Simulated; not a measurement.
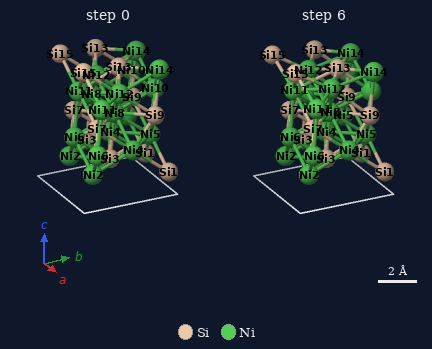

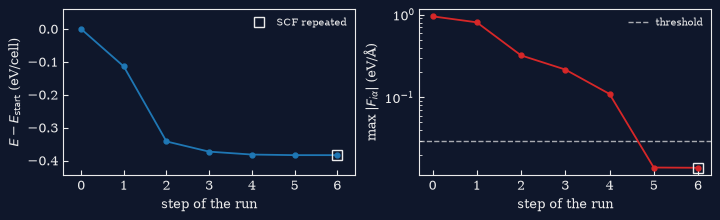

First and last geometry of a constrained relaxation of a slab of composition Si2Ni3 (cut from the P6_3/mmc phase), with the history of the run. A ball-and-stick model of the 2 × 1 repeat of the cell, outlined in the plane, without the vacuum (origin shifted), seen slightly off an axis.

Case: clean slab, lower half held. The slab is the (1 0 1) face of SiNi2. 7 atoms are held fixed.

Theory: DFT PBEsol, scalar-relativistic, plane waves, PAW.

The input:
```yaml
crystal:
  lattice:
    - [3.8684636528, 0.0, 0.0]
    - [-1.9342318264, 5.9498321242, 0.0]
    - [0.0, 0.0, 22.9986765919]
  atoms:
    - { symbol: Si, position: [0.020314959, 0.0406299181, 0.3695864832] }
    - { symbol: Ni, position: [0.6585254099, 0.3170508197, 0.3796182922] }
    - { symbol: Si, position: [0.2967358607, 0.5934717214, 0.3896501012] }
    - { symbol: Ni, position: [0.849577664, 0.699155328, 0.4297773371] }
    - { symbol: Ni, position: [0.4877881148, 0.9755762296, 0.4398091461] }
    - { symbol: Ni, position: [0.1259985656, 0.2519971312, 0.4498409551] }
    - { symbol: Si, position: [0.6788403689, 0.3576807378, 0.489968191] }
    - { symbol: Ni, position: [0.3170508197, 0.6341016395, 0.5] }
    - { symbol: Si, position: [0.9552612706, 0.9105225411, 0.510031809] }
    - { symbol: Ni, position: [0.5081030738, 0.0162061477, 0.5501590449] }
    - { symbol: Ni, position: [0.1463135247, 0.2926270493, 0.5601908539] }
    - { symbol: Ni, position: [0.7845239755, 0.569047951, 0.5702226629] }
    - { symbol: Si, position: [0.3373657788, 0.6747315576, 0.6103498988] }
    - { symbol: Ni, position: [0.9755762296, 0.9511524592, 0.6203817078] }
    - { symbol: Si, position: [0.6137866804, 0.2275733608, 0.6304135168] }
basis:
  ecutwfc: 420
kpoints:
  mp_grid: { grid: [8, 5, 1] }
hamiltonian:
  xc: pbesol
scf:
  occupations: { method: gaussian, width: 0.1 }
output:
  forces: true
  eigenvalues: true
  write_density: true
  write_potential: true
  elf: true
  volumetric_format: npy
relax:
  adjacent_minimum: "off"
  f_tol: 0.03
  max_steps: 70
  constraints: [{ sites: [0, 1, 2, 3, 4, 5, 6] }]
efield:
  axis: 3
  dipole_correction: true
  ramp_width: 0.04
```

Launched with:
```bash
dft run input.yaml --threads 4 --pin off --max-ram 10240MiB --backend cpu --events-out ev --progress --plain --runs-dir out
```

Did the run converge, and what did it change?

It converged. Over 5 accepted moves (6 points after the start) the energy falls by 0.383 eV per cell of the calculation. The largest force component left free by the constraints goes from 0.95 to 0.014 eV/Å. 1 step only repeated the SCF at the same geometry. The atom that moves furthest is Ni12 (0.37 Å at 34° to the normal (+c side)). Largest moves by element: Ni 0.37 Å, Si 0.21 Å. The lattice vectors keep their values. Some distances before and after: Si13–Si15 3.322 → 2.947 Å, Si9–Ni12 2.458 → 2.760 Å, Ni8–Ni12 2.549 → 2.739 Å, Ni12–Si15 2.458 → 2.283 Å. Among the angles between lasting bonds that change: Ni14–Si15–Ni14 98.7° → 102.5°, Ni11–Si15–Ni14 128.0° → 131.1°, Ni10–Si15–Ni14 64.0° → 66.5°. The run took 4.1 min on 4 threads of Intel(R) Xeon(R) Platinum 8488C (Sapphire Rapids), on a shared host, peak memory 2 GiB.

Limits of the set-up: an element that often carries a moment was run without spin polarisation.
